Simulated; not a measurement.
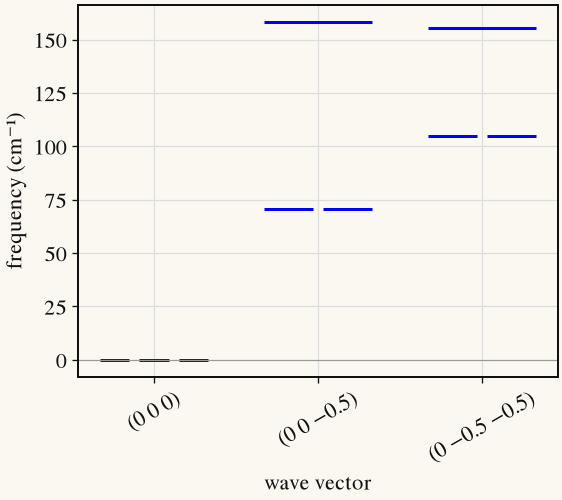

The picture above shows the phonon frequencies at several wave vectors (in fractions of the reciprocal vectors of the given cell). Imaginary frequencies are drawn as negative.

How it was computed, with an electronic-structure code: harmonic phonon frequencies at the irreducible points of a q mesh with atoms at rest in the given cell, q in fractions of the reciprocal cell vectors, no long-range term at q = 0, imaginary frequencies are negative, the first points where there are many; plane waves with PAW datasets. Level: PBE, no spin polarisation.

For which of these solids was it computed?
A. Ag, Fm-3m (No. 225), 17.8 Å³/atom
B. GeS₂, P4_2/nmc (No. 137), 26.8 Å³/atom
C. Rh, Fm-3m (No. 225), 14.1 Å³/atom

A, Ag: modes from 0.0 to 158.4 cm⁻¹. The others give: Rh, modes from 0.0 to 229.4 cm⁻¹; GeS₂, modes from 0.0 to 444.8 cm⁻¹.

For Ag, limits of the calculation: metal sensitive to the k mesh.

For GeS₂, limits of the calculation: response not fully shown to be converged on the k mesh; phonon interpolation lacks quadrupole term; vibrations at or below zero; weakly bound, no dispersion correction.

For Rh, limits of the calculation: metal sensitive to the k mesh.

Cost: 3 timed runs behind this (PBE phonon) took 48 s to 16 min of wall time each, on 1 to 4 threads of various AMD EPYC and Intel Xeon processors. Launch command of the longest: `dft run input.yaml --threads 4 --pin off --max-ram 12288MiB --backend cpu --events-out ev --progress --plain --runs-dir out`. The hosts were shared with other jobs. The program was a development build.
